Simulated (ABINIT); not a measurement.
# Optical-spectrum calculation, with input and output: Bi (part 1 of 2)

The run: optical-spectrum calculation of Bi (Im-3m, 1 atom in the cell). Method and program: Kohn-Sham DFT of a periodic cell, PBEsol, PseudoDojo NC SR PBEsol v0.4.1 standard, no spin polarisation (ABINIT 10.8.3).

The structure derives from a Materials Project entry.

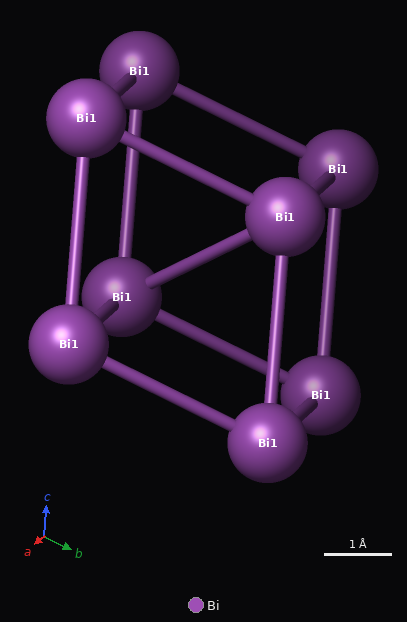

*The input geometry (ball-and-stick view of the cell of the calculation, seen slightly off an axis; atoms are numbered from 1 in the order of the input). An atom can appear more than once, as a periodic image.*

Input file:
```
# Datasets
ndtset 3

# Pseudopotentials
pp_dirpath "./"
pseudos "Bi.upf"

# Structure
acell 3*1.0 Angstrom
rprim
    -1.9814305318     1.9814305318     1.9814305318
     1.9814305318    -1.9814305318     1.9814305318
     1.9814305318     1.9814305318    -1.9814305318
ntypat 1
znucl 83
natom 1
typat 1
xred
            0.0            0.0            0.0

# Plane-wave basis
ecut 29.0

# k points
ngkpt 12 12 12
nshiftk 2
shiftk
     0.2500000000     0.2500000000     0.2500000000
    -0.2500000000    -0.2500000000    -0.2500000000
istwfk *1

# Exchange and correlation
ixc -116133

# Bands and occupations
occopt 6
tsmear 0.00367493

# SCF cycle
nstep 80

# Output
iomode 3
prteig 0
prtebands 0

# Dataset 1: ground state
nband1 12
tolvrs1 1.0e-12
prtden1 1
prtwf1 0
kptopt1 1

# Dataset 2: empty bands at fixed density
iscf2 -3
getden2 1
nband2 18
nbdbuf2 4
tolwfr2 1.0e-12
nstep2 120
prtden2 0
kptopt2 1

# Dataset 3: wave functions and velocity matrix elements in the full zone
optdriver3 8
wfk_task3 "wfk_optics_fullbz"
getwfk3 2
nband3 14
kptopt3 1
prtevk3 1
inclvkb3 2
```

File optic.abi:
```
&FILES
 ddkfile_1 = 'runo_DS3_1_EVK.nc',
 ddkfile_2 = 'runo_DS3_2_EVK.nc',
 ddkfile_3 = 'runo_DS3_3_EVK.nc',
 wfkfile = 'runo_DS3_WFK.nc'
/
&PARAMETERS
 broadening = 0.003675,
 domega = 0.002,
 maxomega = 0.8,
 scissor = 0.000000,
 tolerance = 0.002
/
&COMPUTATIONS
 num_lin_comp = 1,
 lin_comp = 11,
 num_nonlin_comp = 0
/
```

Machine: 1 thread of Arm Neoverse V1, 24 GiB of memory available, shared host.

Command:
```bash
abinit run.abi > log 2>&1
optic optic.abi > optic.log 2>&1
```

Log:
```
.Version 10.8.3 of ABINIT
 DATASET    1 : space group Im -3 m (#229); Bravais cI (body-center cubic)
================================================================================
 Values of the parameters that define the memory need for DATASET  1.
     intxc =       0    ionmov =       0      iscf =       7    lmnmax =       6
     lnmax =       6     mgfft =      32  mpssoang =       3    mqgrid =    3001
     natom =       1  nloc_mem =       1    nspden =       1   nspinor =       1
    nsppol =       1      nsym =      48    n1xccc =    2501    ntypat =       1
    occopt =       6   xclevel =       2
       mpw =        1587          nfft =       32768          nkpt =         112
================================================================================
================================================================================

 DATASET    2 : space group Im -3 m (#229); Bravais cI (body-center cubic)
================================================================================
 Values of the parameters that define the memory need for DATASET  2.
     intxc =       0    ionmov =       0      iscf =      -3    lmnmax =       6
     lnmax =       6     mgfft =      32  mpssoang =       3    mqgrid =    3001
     natom =       1  nloc_mem =       1    nspden =       1   nspinor =       1
    nsppol =       1      nsym =      48    n1xccc =    2501    ntypat =       1
    occopt =       6   xclevel =       2
       mpw =        1587          nfft =       32768          nkpt =         112
================================================================================
================================================================================

 DATASET    3 : space group Im -3 m (#229); Bravais cI (body-center cubic)
================================================================================
 Values of the parameters that define the memory need for DATASET  3.
     intxc =       0    ionmov =       0      iscf =       7    lmnmax =       6
     lnmax =       6     mgfft =      32  mpssoang =       3    mqgrid =    3001
     natom =       1  nloc_mem =       1    nspden =       1   nspinor =       1
    nsppol =       1      nsym =      48    n1xccc =    2501    ntypat =       1
    occopt =       6   xclevel =       2
       mpw =        1587          nfft =       32768          nkpt =         112
================================================================================
================================================================================

--------------------------------------------------------------------------------
------------- Echo of variables that govern the present computation ------------
--------------------------------------------------------------------------------
 -outvars: echo values of preprocessed input variables --------
            acell      1.8897261259E+00  1.8897261259E+00  1.8897261259E+00 Bohr
              amu      2.08980370E+02
             ecut      2.90000000E+01 Hartree
           getden1          0
           getden2          1
           getden3          0
           getwfk1          0
           getwfk2          0
           getwfk3          2
             iscf1          7
             iscf2         -3
             iscf3          7
              ixc     -116133
           jdtset        1    2    3
                       outvar_i_n : Printing only first  50 k-points.
         kptrlatt       12    0   12      0   12   12    -12  -12    0
          kptrlen      8.98646650E+01
            natom           1
            nband1         12
            nband2         18
            nband3         14
           nbdbuf1          0
           nbdbuf2          4
           nbdbuf3          0
           ndtset           3
            ngfft          32      32      32
             nkpt         112
            nstep1         80
            nstep2        120
            nstep3         80
             nsym          48
           ntypat           1
                       prtocc : prtvol=0, do not print more k-points.
                       prtocc : prtvol=0, do not print more k-points.
                       prtocc : prtvol=0, do not print more k-points.
           occopt           6
        optdriver1          0
        optdriver2          0
        optdriver3          8
           prtden1          1
           prtden2          0
           prtden3          1
        prtebands           0
           prteig           0
           prtevk1          0
           prtevk2          0
           prtevk3          1
            prtwf1          0
            prtwf2          1
            prtwf3          1
            rprim     -1.9814305318E+00  1.9814305318E+00  1.9814305318E+00
                       1.9814305318E+00 -1.9814305318E+00  1.9814305318E+00
                       1.9814305318E+00  1.9814305318E+00 -1.9814305318E+00
           shiftk      5.00000000E-01  5.00000000E-01 -5.00000000E-01
          spgroup         229
           tolvrs1     1.00000000E-12
           tolvrs2     0.00000000E+00
           tolvrs3     0.00000000E+00
           tolwfr1     0.00000000E+00
           tolwfr2     1.00000000E-12
           tolwfr3     0.00000000E+00
           tsmear      3.67493000E-03 Hartree
            typat      1
         wfk_task1          0
         wfk_task2          0
         wfk_task3          7
                       outvars : Printing only first  50 k-points.
            znucl       83.00000

================================================================================

 chkinp: Checking input parameters for consistency, jdtset=   1.

 chkinp: Checking input parameters for consistency, jdtset=   2.

 chkinp: Checking input parameters for consistency, jdtset=   3.

================================================================================
== DATASET  1 ==================================================================

--- !DatasetInfo
iteration_state: {dtset: 1, }
dimensions: {natom: 1, nkpt: 112, mband: 12, nsppol: 1, nspinor: 1, nspden: 1, mpw: 1587, }
cutoff_energies: {ecut:  29.0, pawecutdg:  -1.0, }
electrons: {nelect:   1.50000000E+01, charge:   0.00000000E+00, occopt:   6.00000000E+00, tsmear:   3.67493000E-03, }
meta: {optdriver: 0, ionmov: 0, optcell: 0, iscf: 7, paral_kgb: 0, }
...

 Real(R)+Recip(G) space primitive vectors, cartesian coordinates (Bohr,Bohr^-1):
 R(1)= -3.7443610  3.7443610  3.7443610  G(1)=  0.0000000  0.1335341  0.1335341
 R(2)=  3.7443610 -3.7443610  3.7443610  G(2)=  0.1335341  0.0000000  0.1335341
 R(3)=  3.7443610  3.7443610 -3.7443610  G(3)=  0.1335341  0.1335341  0.0000000
 Unit cell volume ucvol=  2.0998736E+02 bohr^3
 Angles (23,13,12)=  1.09471221E+02  1.09471221E+02  1.09471221E+02 degrees

 getcut: wavevector=  0.0000  0.0000  0.0000  ngfft=  32  32  32
         ecut(hartree)=     29.000   => boxcut(ratio)=   2.03738

--- Pseudopotential description ------------------------------------------------
- pspini: atom type   1  psp file is ./Bi.upf
  83.00000  15.00000  180301                  znucl, zion, pspdat
12 -116133 2 -1 1472                          pspcod,pspxc,lmax,lloc,mmax
     nproj     2     2     2

   6.43511670E+02                                ecore*ucvol(ha*bohr**3)
--------------------------------------------------------------------------------

================================================================================

--- !BeginCycle
iteration_state: {dtset: 1, }
solver: {iscf: 7, nstep: 80, nline: 4, wfoptalg: 0, }
tolerances: {tolvrs: 1.00E-12, }
...

     iter   Etot(hartree)      deltaE(h)  residm     vres2
 ETOT  1  -81.905687769639    -8.191E+01 9.330E-02 7.968E-01
 ETOT  2  -81.924581307108    -1.889E-02 1.632E-02 9.513E-02
 ETOT  3  -81.924597819668    -1.651E-05 7.245E-04 1.852E-02
 ETOT  4  -81.924603568746    -5.749E-06 4.538E-04 4.378E-05
 ETOT  5  -81.924603577955    -9.209E-09 2.774E-04 2.313E-07
 ETOT  6  -81.924603577995    -3.979E-11 1.040E-04 2.457E-10
 ETOT  7  -81.924603577995    -1.421E-14 1.641E-04 3.573E-11
 ETOT  8  -81.924603577996    -1.052E-12 4.709E-05 2.443E-13

 At SCF step    8       vres2   =  2.44E-13 < tolvrs=  1.00E-12 =>converged.

 Cartesian components of stress tensor (hartree/bohr^3)
  sigma(1 1)=  9.80120641E-05  sigma(3 2)=  0.00000000E+00
  sigma(2 2)=  9.80120641E-05  sigma(3 1)=  0.00000000E+00
  sigma(3 3)=  9.80120641E-05  sigma(2 1)=  0.00000000E+00
```
